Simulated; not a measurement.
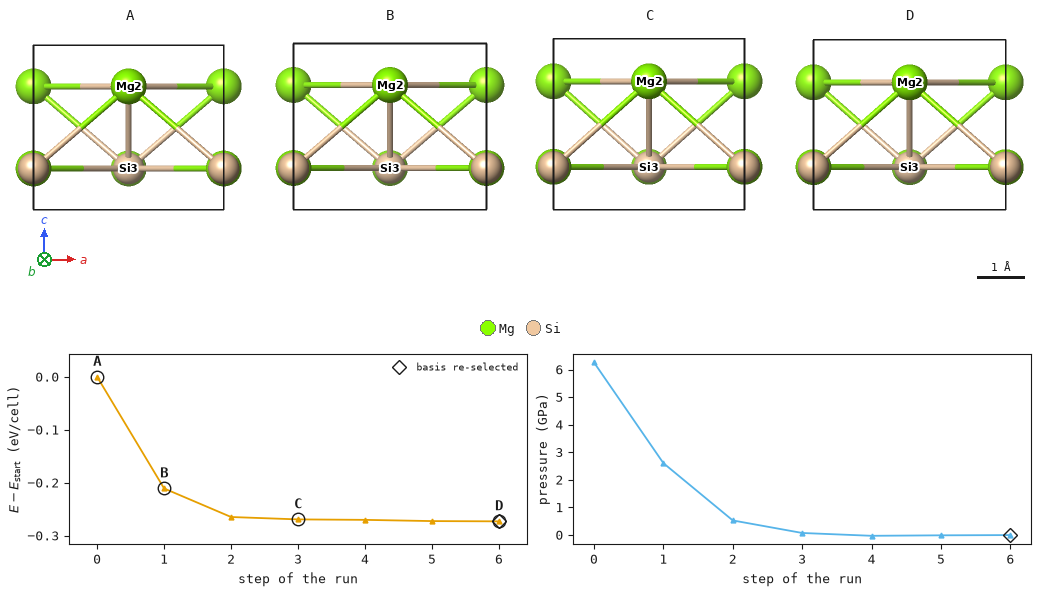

Frames of a relaxation of a crystal of MgSi (a generated structure, set up in Cmcm) (coarse preliminary run), marked on the history of the run. A ball-and-stick model of the conventional cell (2 times the calculation's cell), seen along the b axis. Lengths and directions refer to the drawn axes.

Case: Ca → Mg on all its sites, cell and atoms relaxed.

These are results of DFT PBEsol, scalar-relativistic, plane waves, PAW, not measurements.

Input
```yaml
crystal:
  lattice:
    - [2.0488265573, -4.8822806654, 0.0]
    - [2.0488265573, 4.8822806654, 0.0]
    - [0.0, 0.0, 3.5373079147]
  atoms:
    - { symbol: Mg, position: [0.6395288177, 0.3604711823, 0.25] }
    - { symbol: Mg, position: [0.3604711823, 0.6395288177, 0.75] }
    - { symbol: Si, position: [0.9307758872, 0.0692241128, 0.25] }
    - { symbol: Si, position: [0.0692241128, 0.9307758872, 0.75] }
basis:
  ecutwfc: 420
kpoints:
  mp_grid: { grid: [6, 6, 6] }
hamiltonian:
  xc: pbesol
scf:
  occupations: { method: gaussian, width: 0.1 }
output:
  forces: true
  stress: true
  eigenvalues: true
relax:
  adjacent_minimum: "off"
  f_tol: 0.05
  max_steps: 60
  cell: { stress_tol: 0.5 }
```

Command:
```bash
dft run input.yaml --threads 1 --pin off --max-ram 2560MiB --backend cpu --events-out ev --progress --plain --runs-dir out
```

Question: Describe the path.

Answer: Over 5 accepted moves (6 points after the start) the energy falls by 0.273 eV per cell of the calculation. The largest force component goes from 2.1 to 0.011 eV/Å. Pressure: 6.26 GPa at the start and 0.00 GPa at the end. At 1 point the geometry stayed and the basis and grid were re-selected for the new cell (energy shift of 0.5 meV per cell of the calculation at most each time). The largest moves relative to the cell, 0.090 Å, are those of Si3 and Si4. Si3 goes along +b. Largest moves by element: Si 0.090 Å, Mg 0.042 Å. Cell: a 4.098 → 4.141 Å (+1.0 %), b 9.765 → 9.797 Å (+0.3 %), c 3.537 → 3.653 Å (+3.3 %). Volume +4.7 %. Some distances before and after: Si3–Si4 2.226 → 2.387 Å, Mg1–Si3 2.844 → 2.721 Å, Mg1–Si3 (another image) 2.890 → 3.005 Å, Mg1–Si4 2.792 → 2.834 Å. The space group stays Cmcm (No. 63). The run took 18 s on 1 thread of Intel(R) Xeon(R) Platinum 8488C (Sapphire Rapids) (shared host), peak memory 0.42 GiB. Energy changes below include the shifts from bases selected anew. From step 0 to 1: Mg atoms move most (0.13 Å), volume +2.4 %, energy −0.211 eV per cell of the calculation. From step 1 to 3: Mg atoms move most (0.09 Å), volume +1.9 %, energy −58.4 meV per cell of the calculation. From step 3 to 6: volume +0.4 %, energy −3.7 meV per cell of the calculation.

| step | E − E(0), meV/atom | largest force component, eV/Å | pressure, GPa | volume, Å³/atom | note |
| --- | --- | --- | --- | --- | --- |
| 0 | 0.00 | 2.0777 | 6.26 | 17.692 |  |
| 1 | -52.72 | 0.4528 | 2.60 | 18.115 |  |
| 2 | -66.20 | 0.2646 | 0.53 | 18.507 |  |
| 3 | -67.33 | 0.0249 | 0.07 | 18.460 |  |
| 4 | -67.55 | 0.0950 | -0.03 | 18.497 |  |
| 5 | -68.13 | 0.0114 | -0.01 | 18.526 |  |
| 6 | -68.25 | 0.0113 | 0.00 | 18.526 | same geometry, new basis |
